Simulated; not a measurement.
The structure in question:

```cif
data_structure
_symmetry_space_group_name_H-M 'P 1'
_symmetry_Int_Tables_number 1
_cell_length_a 6.2159
_cell_length_b 6.2159
_cell_length_c 3.2997
_cell_angle_alpha 90.000
_cell_angle_beta 90.000
_cell_angle_gamma 90.000
_cell_volume 127.49
loop_
_atom_site_label
_atom_site_type_symbol
_atom_site_fract_x
_atom_site_fract_y
_atom_site_fract_z
_atom_site_occupancy
Nb1 Nb 0.00000 0.00000 0.00000 1
Nb2 Nb 0.50000 0.50000 0.00000 1
Nb3 Nb 0.82170 0.32170 0.50000 1
Nb4 Nb 0.67830 0.82170 0.50000 1
Nb5 Nb 0.32170 0.17830 0.50000 1
Nb6 Nb 0.17830 0.67830 0.50000 1
B1 B 0.60539 0.10539 0.00000 1
B2 B 0.89461 0.60539 0.00000 1
B3 B 0.10539 0.39461 0.00000 1
B4 B 0.39461 0.89461 0.00000 1
```

What does this file describe?

Answer. The structure is one of Nb$_{3}$B$_{2}$. Symmetry: P4/mbm (No. 127), primitive tetragonal lattice. Counting shared atoms by their share gives 6 Nb, 4 B, or 10 atoms. The neighbours of B are eight Nb and one B (2.46 to 2.54 Å to Nb, 1.85 Å to B). Nb takes two kinds of site: 2a with eight Nb and four B (2.82 Å to Nb, 2.54 Å to B); 4h with six B and four Nb (2.46 to 2.52 Å to B, 2.82 Å to Nb). Some metal-metal contacts may not be counted. The bonds build a three-dimensional framework.

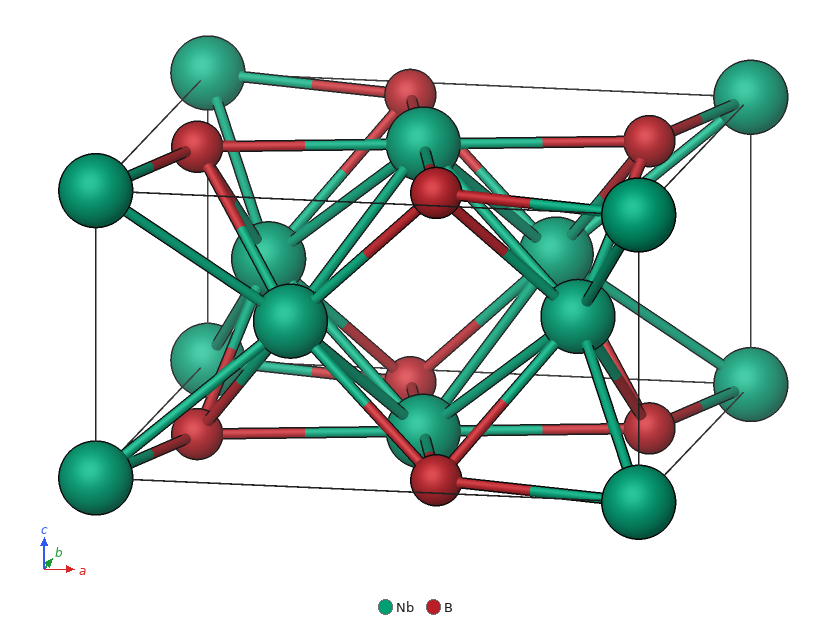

The image is a ball-and-stick drawing of a crystal, viewed slightly off an axis. The lines enclose the conventional unit cell; boundary atoms appear with their images.

It goes back to a structure listed in the Materials Project. Relaxation method: DFT PBE, scalar-relativistic, plane waves, PAW.

Time and hardware: the PBE cell relaxation behind this (10 atoms in its input) took 4 min (wall time) on one thread of Arm Neoverse V1, with a peak memory of 0.62 GiB. The command was `dft run input.yaml --threads 1 --pin off --max-ram 2560MiB --backend cpu --events-out ev --progress --plain --runs-dir out`. The host was shared, so the time is rough. The program was a development build.
